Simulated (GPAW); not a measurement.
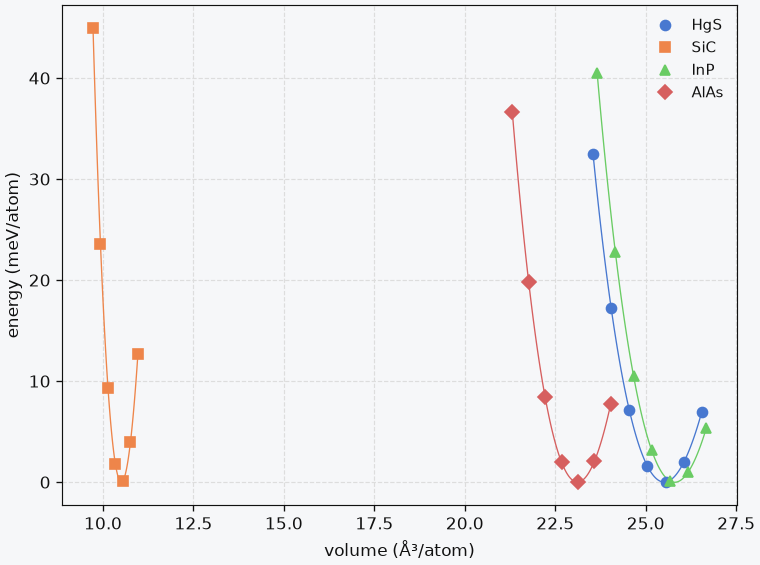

The plot gives the computed energy against volume, with one curve for each compound, for AlAs, HgS, InP and SiC (all in space group F-43m (No. 216)).

Calculation (GPAW 26.7.0): PAW DFT in plane waves, on a grid or in atomic orbitals, no spin polarisation; energies at scaled volumes of the given cell, shape and fractions fixed, counted from the fit's minimum, third-order Birch-Murnaghan fit. Level: revPBE with D3.

```
       setting                                 value
   occupations                           Fermi–Dirac
smearing width                               0.05 eV
    potentials  GPAW PAW data sets (gpaw data 1.2.1)
```

Settings that differ: HgS: wave cutoff 600 eV, k mesh 6×6×6; SiC: wave cutoff 800 eV, k mesh 10×10×10; InP: wave cutoff 600 eV, k mesh 6×6×6; AlAs: wave cutoff 600 eV, k mesh 8×8×8.

The numbers behind the figure:

HgS:
```json
{"volume (Å³/atom)": "23.54", "energy (meV/atom)": "32.52"}
{"volume (Å³/atom)": "24.05", "energy (meV/atom)": "17.26"}
{"volume (Å³/atom)": "24.55", "energy (meV/atom)": "7.15"}
{"volume (Å³/atom)": "25.05", "energy (meV/atom)": "1.58"}
{"volume (Å³/atom)": "25.55", "energy (meV/atom)": "0.00"}
{"volume (Å³/atom)": "26.05", "energy (meV/atom)": "1.95"}
{"volume (Å³/atom)": "26.55", "energy (meV/atom)": "6.94"}
```

SiC:
```json
{"volume (Å³/atom)": "9.73", "energy (meV/atom)": "44.99"}
{"volume (Å³/atom)": "9.93", "energy (meV/atom)": "23.55"}
{"volume (Å³/atom)": "10.14", "energy (meV/atom)": "9.36"}
{"volume (Å³/atom)": "10.35", "energy (meV/atom)": "1.75"}
{"volume (Å³/atom)": "10.55", "energy (meV/atom)": "0.12"}
{"volume (Å³/atom)": "10.76", "energy (meV/atom)": "3.94"}
{"volume (Å³/atom)": "10.97", "energy (meV/atom)": "12.67"}
```

InP:
```json
{"volume (Å³/atom)": "23.66", "energy (meV/atom)": "40.54"}
{"volume (Å³/atom)": "24.16", "energy (meV/atom)": "22.81"}
{"volume (Å³/atom)": "24.66", "energy (meV/atom)": "10.53"}
{"volume (Å³/atom)": "25.17", "energy (meV/atom)": "3.14"}
{"volume (Å³/atom)": "25.67", "energy (meV/atom)": "0.13"}
{"volume (Å³/atom)": "26.17", "energy (meV/atom)": "1.01"}
{"volume (Å³/atom)": "26.68", "energy (meV/atom)": "5.38"}
```

AlAs:
```json
{"volume (Å³/atom)": "21.31", "energy (meV/atom)": "36.60"}
{"volume (Å³/atom)": "21.77", "energy (meV/atom)": "19.78"}
{"volume (Å³/atom)": "22.22", "energy (meV/atom)": "8.41"}
{"volume (Å³/atom)": "22.67", "energy (meV/atom)": "1.98"}
{"volume (Å³/atom)": "23.13", "energy (meV/atom)": "0.00"}
{"volume (Å³/atom)": "23.58", "energy (meV/atom)": "2.06"}
{"volume (Å³/atom)": "24.04", "energy (meV/atom)": "7.76"}
```

Limits of the calculation: spin-orbit coupling left out, heavy elements (HgS).

Run times: 4 timed runs behind this (revPBE+D3 equation of state; inputs of 2 atoms) took 37 to 61 s of wall time each, on one thread of various Arm Neoverse and Intel Xeon processors. The hosts were shared with other jobs, which can slow a run.
